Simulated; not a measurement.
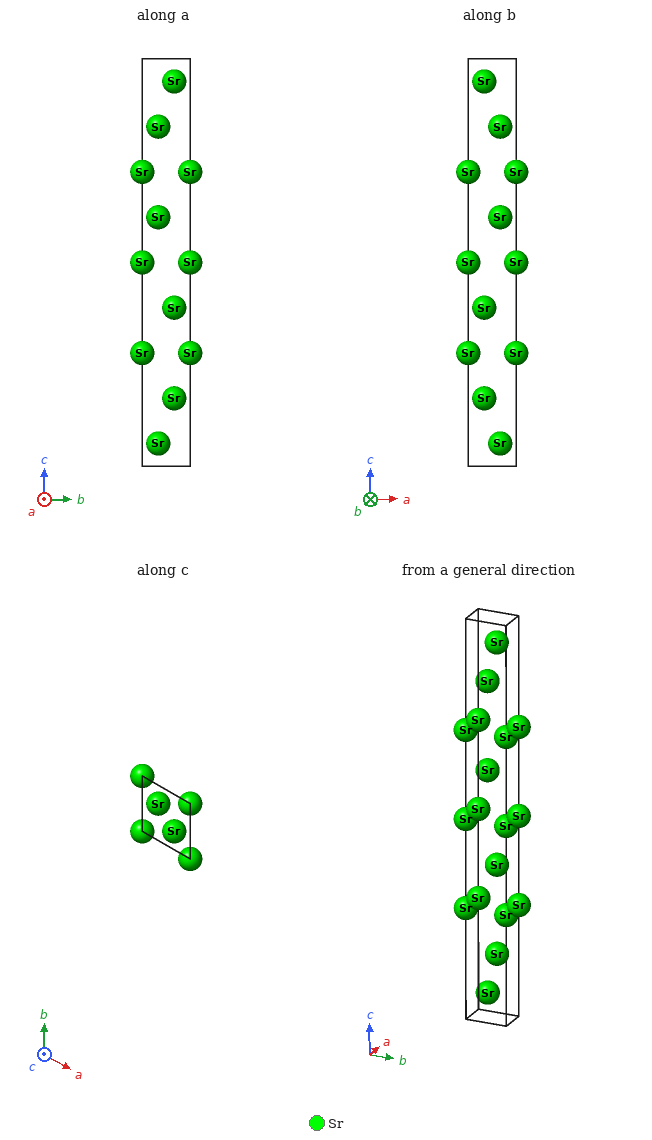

Crystal structure, spheres-only style, seen along the a axis, along the b axis, along the c axis and from a general direction. The edges of the drawn cell (a repeat of the simulation cell) are marked.

Q: How many atoms make up the cell?

A: 9 (strontium), counting shared atoms by their share.

Q: Identify the parent structure behind the distortion.

A: Strictly the space group is C2/m (No. 12, within 0.01 Å). It is a distorted form of a rhombohedral (trigonal R) structure, space group R-3m (No. 166) within 0.25 Å: α-samarium (9R) type.

Starting structure: a structure listed in the Materials Project. It is drawn as it came out of a relaxation with the program, DFT PBE, scalar-relativistic, plane waves, PAW.

Timing: a run of the PBE cell relaxation behind this (3 atoms in its input) took 2.1 min of wall time on one thread of Arm Neoverse V2, with a peak memory of 0.68 GiB. The host was shared, and the program was a development build.
